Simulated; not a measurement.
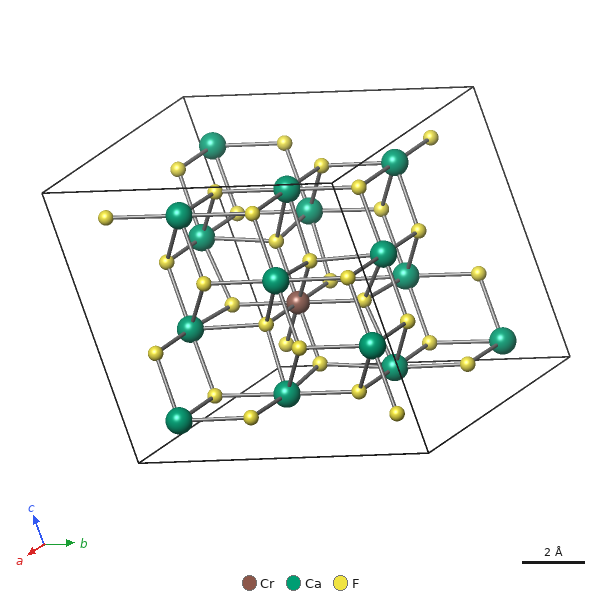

We look at a ball-and-stick model of the crystal from a general direction. The parallelepiped is the supercell. The host is CaF₂, in a cell of 48 sites, and the cell carries a charge of +1.

### Identify the point defect.

Chromium on a calcium site (a substitutional impurity). It is bonded to eight F in a cubic arrangement at about 2.2 Å.

Computed with DFT PBE, scalar-relativistic, plane waves, PAW. Settings: a cutoff energy of 420 eV, Brillouin-zone sampling on a 2×2×2 mesh, Gaussian smearing of 0.01 eV, collinear spins.

### Is the defect magnetic?

Yes, a net moment of 3.0 μB per cell in this solution.

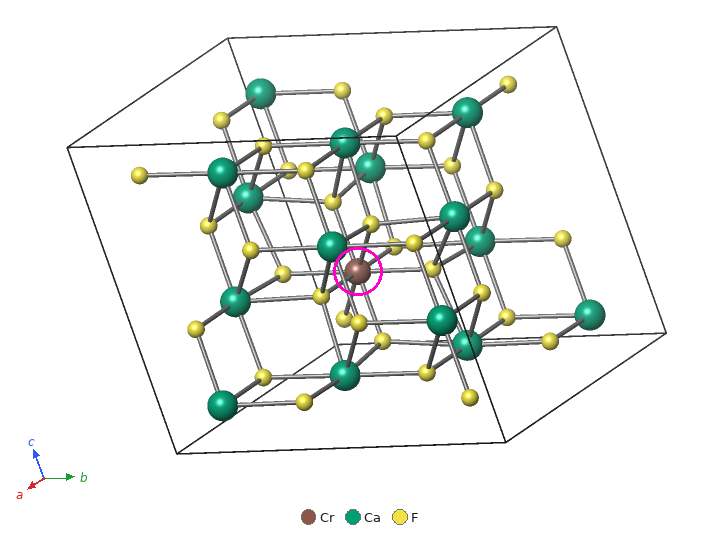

The same cell with a ring at the defect's site.

The atoms were relaxed in the host's cell with DFT PBE, scalar-relativistic, plane waves, PAW.

Run time: the PBE relaxation behind this (48 atoms in its input) took 58 s on 4 threads of Intel Xeon at 2.7 GHz, with a peak memory of 2.9 GiB. The machine was shared with other jobs. The program was a development build.
